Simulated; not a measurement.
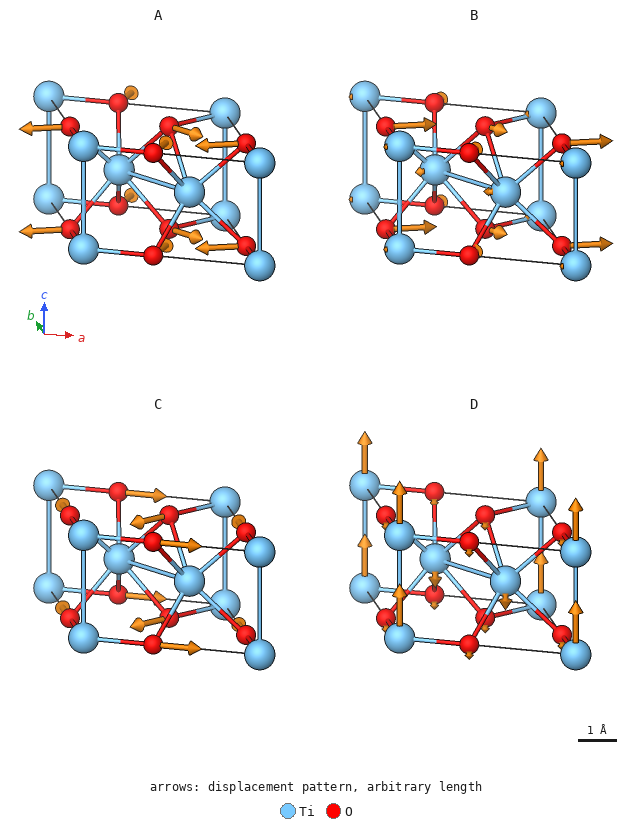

Modes of a crystal of TiO, space group P-62m (No. 189), at the zone centre (one member of each degenerate set). The orange arrows are the displacements of the atoms (eigenvector over the root of the mass), of arbitrary overall length and sign. A ball-and-stick model of the cell of the calculation, seen slightly off an axis.

These are results of DFT PBEsol, scalar-relativistic, plane waves, PAW, not measurements.

**Which are infrared-active and which Raman-active?**

A is A₂′, silent by symmetry (neither infrared- nor Raman-active) (578 cm⁻¹). B is E′, infrared- and Raman-active by symmetry (494 cm⁻¹). C is A₁′, Raman-active by symmetry (510 cm⁻¹). D is A₂″, infrared-active by symmetry (253 cm⁻¹). In a metal the free carriers screen the infrared response.

Run time: the PBEsol phonon run behind this took 7.4 min on 2 threads of Arm Neoverse V2, with a peak memory of 1.3 GiB. The host was shared, so the time is rough. The program was a development build.
